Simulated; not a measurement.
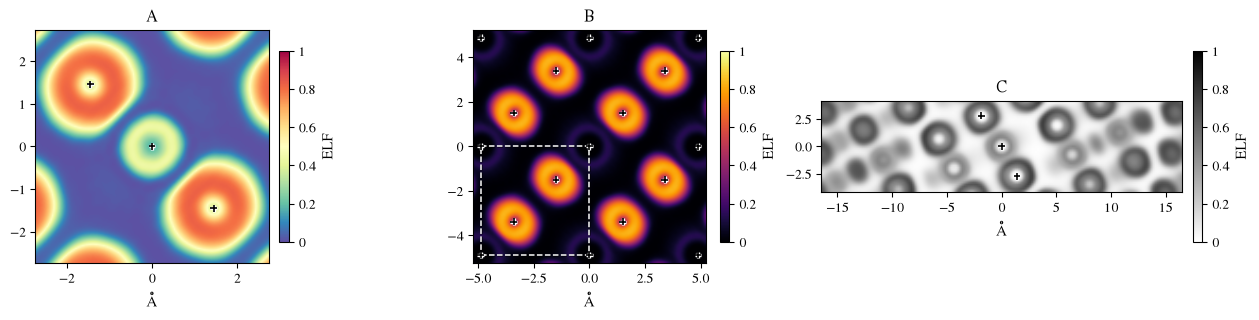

The ELF of 3 systems, each on a plane through atoms (crosses mark nuclei in the plane).

Theory: DFT PBE, scalar-relativistic, plane waves, PAW.

System 1: Bi$_{2}$Te$_{3}$, the (111) plane of the conventional cell. Space group R3m; started from the Bi2Te3 prototype; changed on purpose from its base cell (atom 3 (Te) moved 0.12 A along z); not relaxed (largest force 0.5 eV/Å).

```yaml
crystal:
  lattice:
    - [4.44961, 0.00000, 0.00000]
    - [-2.22481, 3.85348, 0.00000]
    - [0.00000, 0.00000, 31.94842]
  atoms:
    - { symbol: Bi, position: [0.33333, 0.66667, 0.06428] }
    - { symbol: Bi, position: [0.00000, 0.00000, 0.39761] }
    - { symbol: Bi, position: [0.66667, 0.33333, 0.73095] }
    - { symbol: Bi, position: [0.33333, 0.66667, 0.26905] }
    - { symbol: Bi, position: [0.00000, 0.00000, 0.60239] }
    - { symbol: Bi, position: [0.66667, 0.33333, 0.93572] }
    - { symbol: Te, position: [0.00000, 0.00000, 0.00376] }
    - { symbol: Te, position: [0.66667, 0.33333, 0.33709] }
    - { symbol: Te, position: [0.33333, 0.66667, 0.67042] }
    - { symbol: Te, position: [0.00000, 0.00000, 0.21523] }
    - { symbol: Te, position: [0.66667, 0.33333, 0.54856] }
    - { symbol: Te, position: [0.33333, 0.66667, 0.88190] }
    - { symbol: Te, position: [0.66667, 0.33333, 0.11810] }
    - { symbol: Te, position: [0.33333, 0.66667, 0.45144] }
    - { symbol: Te, position: [0.00000, 0.00000, 0.78477] }
```

System 2: ZnF$_{2}$, the (001) plane of the conventional cell. Space group P4₂/mnm; started from the ZnF2 prototype; changed on purpose from its base cell (volume × 1.040); computed pressure about −3 GPa in this cell.

System 3: MgF$_{2}$, the (001) plane of the conventional cell. Space group P4₂/mnm; started from the MgF2 prototype; changed on purpose from its base cell (volume × 1.040); computed pressure about −3 GPa in this cell.

### Match each panel to its system.

Panel A is system 3, MgF$_{2}$: the plane holds Mg and F. Mg–F (2.05 Å): the ELF peaks at about 0.80 in the valence shell of F, 0.5 Å from its nucleus, and is about 0.20 at the midpoint: a largely ionic contact. Panel B is system 2, ZnF$_{2}$: the plane holds Zn and F. Zn–F (2.12 Å): the ELF peaks at about 0.80 in the valence shell of F, 0.6 Å from its nucleus, and drops to about 0.10 between the two atoms: no shared electron pair shows on this line. Panel C is system 1, Bi$_{2}$Te$_{3}$: the plane holds Bi and Te. Bi–Te (3.09 Å): the ELF peaks at about 0.65 in the valence shell of Te, 1.3 Å from its nucleus, and drops to about 0.35 between the two atoms.

Wall times: PBE fixed-volume relaxation (2 runs, 6 atoms), 5.7 to 7.8 s each; PBE single point (5 atoms), 18 s. They ran on 4 threads of Arm Neoverse V2. Launch command: `dft run input.yaml --threads 4 --pin off --max-ram 7168MiB --backend cpu --events-out ev --progress --plain --runs-dir out`. This isn't a like-for-like benchmark. The hosts were shared, and the program was a development build.
